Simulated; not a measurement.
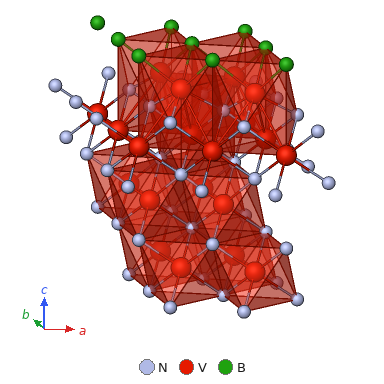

System: B lifted off a slab of content V₄N₄. The picture shows the slab (repeated in the plane, vacuum cut away).

Structure:
```xyz
9
Lattice="2.8799 0.0000 0.0000 -1.4400 2.4941 0.0000 0.0000 0.0000 27.2301" Properties=species:S:1:pos:R:3 pbc="T T T"
N     0.0000    1.6627    8.4999
V     1.4399    0.8314    9.6757
N     0.0000    0.0000   10.8515
V     0.0000    1.6627   12.0273
N     1.4399    0.8314   13.2894
V     0.0000    0.0000   14.4706
N     0.0000    1.6627   15.6723
V     1.4399    0.8314   16.6109
B     1.4399    2.4941   18.0029
```

How it was computed, with an electronic-structure code: energy and normal force of an adatom against its height over the highest atom of the given rigid slab, above the lowest point of a coarse grid of places, energies count from that point, plane waves with PAW datasets, Γ-centred k mesh. Level: PBEsol, no spin polarisation.

wave cutoff 420 eV; k mesh 12×12×1; occupations Gaussian; smearing width 0.1 eV; boundary dipole corrected; adsorbate B.

Describe the result: the energy and force along normal against height. The height takes the values 0.842, 1.092, 1.392, 1.692, 2.092, 2.592, 3.392, 4.392 Å.

The energy is 2.067 eV at height 0.842 Å and 2.915 eV at 4.392 Å; the lowest computed point is at height 1.392 Å (0.000 eV), and no other minimum shows. The force along normal goes from 7.876 eV/Å at height 0.842 Å to −0.248 eV/Å at 4.392 Å, not monotonically, with a low of −1.675 eV/Å at 2.092 Å, and changes sign near 1.4 Å.

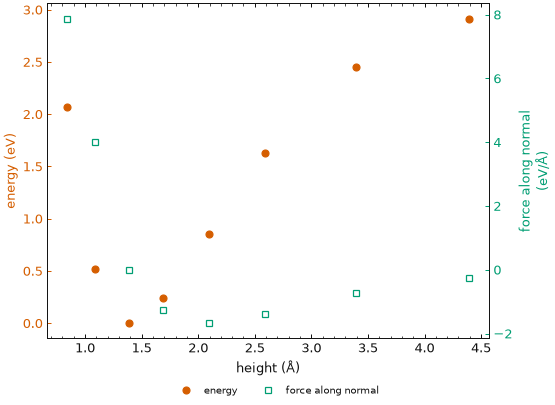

Caveats: no spin polarisation, a magnetic state may lie lower; without spin the lifted atom lies too high; xc potential rough in thin density.

Wall times with 9 atoms in the input: PBEsol single point (7 runs), 3.1 to 3.8 s each; PBEsol relaxation, 18 s. They ran on 4 threads of Intel Xeon 6975P-C (Granite Rapids). Launch command: `dft run input.yaml --threads 4 --pin off --max-ram 10240MiB --backend cpu --events-out ev --progress --plain --runs-dir out`. Each time covers all that its run computed. The hosts were shared, so the times are rough. The program was a development build.
